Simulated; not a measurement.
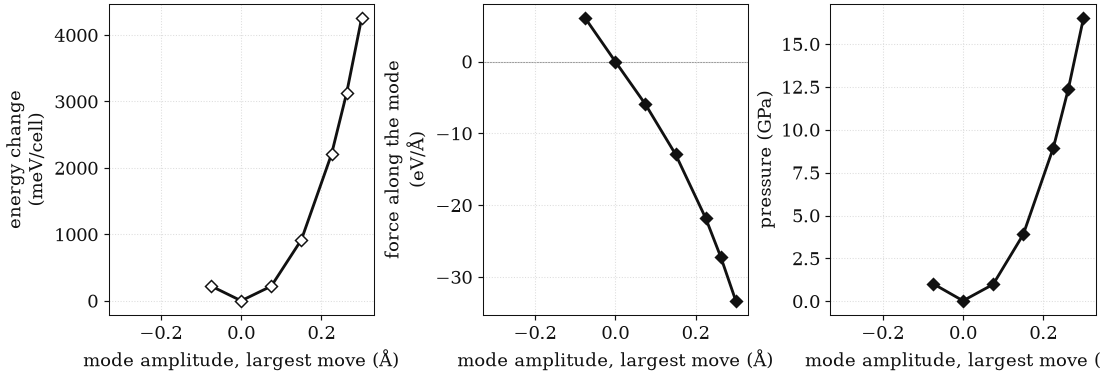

The plot gives the computed energy change, force along the mode and pressure against mode amplitude for Ga₂O₃, space group R-3c (No. 167).

Structure:
```
CELL_PARAMETERS angstrom
2.52872 1.45996 4.54104
-2.52872 1.45996 4.54104
0.00000 -2.91992 4.54104
ATOMIC_POSITIONS crystal
Ga 0.35587 0.35587 0.35587
Ga 0.14413 0.14413 0.14413
Ga 0.64413 0.64413 0.64413
Ga 0.85587 0.85587 0.85587
O 0.55317 0.94683 0.25000
O 0.25000 0.55317 0.94683
O 0.94683 0.25000 0.55317
O 0.44683 0.05317 0.75000
O 0.75000 0.44683 0.05317
O 0.05317 0.75000 0.44683
```

Displacement pattern for amplitude 1 (x, y, z for each atom, in the order of the cell):
```
atom      x      y      z
 Ga1   0.45   0.74   0.00
 Ga2  -0.64   0.59   0.00
 Ga3  -0.45  -0.74   0.00
 Ga4   0.64  -0.59   0.00
  O5   0.14   0.17   0.83
  O6   0.53  -0.79  -0.31
  O7  -0.49  -0.64  -0.52
  O8  -0.14  -0.17  -0.83
  O9  -0.53   0.79   0.31
 O10   0.49   0.64   0.52
```

Calculation: a normal mode of the cell frozen into a crystal at growing amplitude, by plane-wave density functional theory with PAW datasets, free energies less that of the undisturbed cell, pressure positive in compression; scalar-relativistic. Level: PBE, no spin polarisation.

| setting | value |
| --- | --- |
| wave cutoff | 420 eV |
| k mesh | 6×6×6 |
| occupations | Gaussian |
| smearing width | 0.05 eV |
| k shift | (0, 0, 0) (mesh steps) |
| start | relaxed |

The points at mode amplitude −0.3000 Å, −0.2250 Å and −0.1500 Å are left out of the plot. What values does the calculation give there?

| mode amplitude, largest move (Å) | energy change (meV/cell) | force along the mode (eV/Å) | pressure (GPa) |
| --- | --- | --- | --- |
| −0.3000 | 4668.5 | 39.6 | 20.1 |
| −0.2250 | 2322.7 | 24.0 | 10.4 |
| −0.1500 | 941.5 | 13.5 | 4.3 |

Time and hardware: 10 of the runs behind this (PBE single point; inputs of 10 atoms) took 6.6 to 25 s of wall time each (median 19 s), on 2 threads of Arm Neoverse V1 or Arm Neoverse V2. Launch command: `dft run input.yaml --threads 2 --pin off --max-ram 5120MiB --backend cpu --events-out ev --progress --plain --runs-dir out`. The hosts were shared, and the program was a development build.
